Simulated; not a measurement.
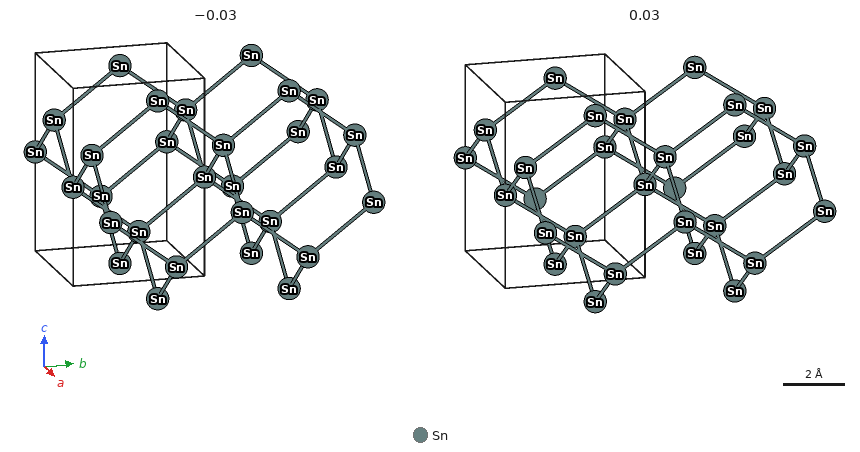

A crystal of Sn (set up in Fd-3m), under biaxial strain in the a–b plane (c relaxed, atoms fixed by symmetry), with energies (extrapolated to zero smearing) counted from the relaxed crystal, which is the row at zero; the cubic crystal is set up in a tetragonal cell with a = a(cubic)/√2 and c = a(cubic). The picture shows the first and the last member. The picture is a ball-and-stick view of the cell of the calculation, repeated 2 × 2 × 1 with one cell outlined, seen slightly off an axis.

Computed with an electronic-structure code: DFT PBEsol, scalar-relativistic, plane waves, PAW. Settings: plane-wave cutoff 420 eV; k-point mesh 12 × 12 × 8; occupations gaussian; smearing width 0.1 eV; no spin polarisation; force threshold 0.008 eV/Å.

```csv
strain,energy (meV/atom),a (Å),c (Å)
−0.03,12.90,4.486,6.736
−0.02,5.53,4.532,6.669
−0.01,1.30,4.579,6.603
0.0,0.00,4.625,6.541
0.01,1.39,4.671,6.471
0.02,?,?,?
0.03,11.28,4.764,6.335
```

**Fill in the missing row.**

A parabola through three neighbouring rows (0.0, 0.01, 0.03) gives, with Lagrange weights, (−0.3333)(0.00) + (1.0000)(1.39) + (0.3333)(11.28) = 5.15 meV/atom. The calculation gives 5.21 meV/atom (a = 4.717 Å, c = 6.403 Å). The estimate is 0.06 meV/atom too low. From the first member to the last: Sn–Sn 2.805 → 2.860 Å.

The whole series:

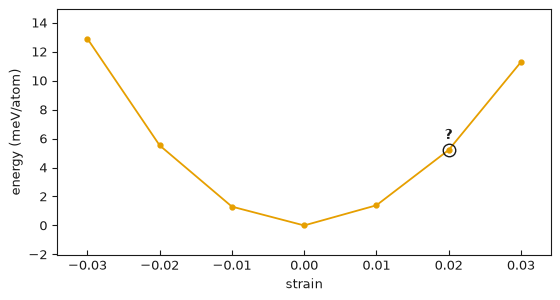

Whether another phase lies lower wasn't checked.

Wall time of the runs with 4 atoms in the input, where recorded: PBEsol single point, 36 s on one thread of Arm Neoverse V1; PBEsol cell relaxation (6 runs), 3.3 to 3.8 min each on one thread of Intel Xeon Platinum 8259CL (Skylake/Cascade Lake). Launch command: `dft run input.yaml --threads 1 --pin off --max-ram 2560MiB --backend cpu --events-out ev --progress --plain --runs-dir out`. This isn't a like-for-like benchmark. The hosts were shared, and the program was a development build.
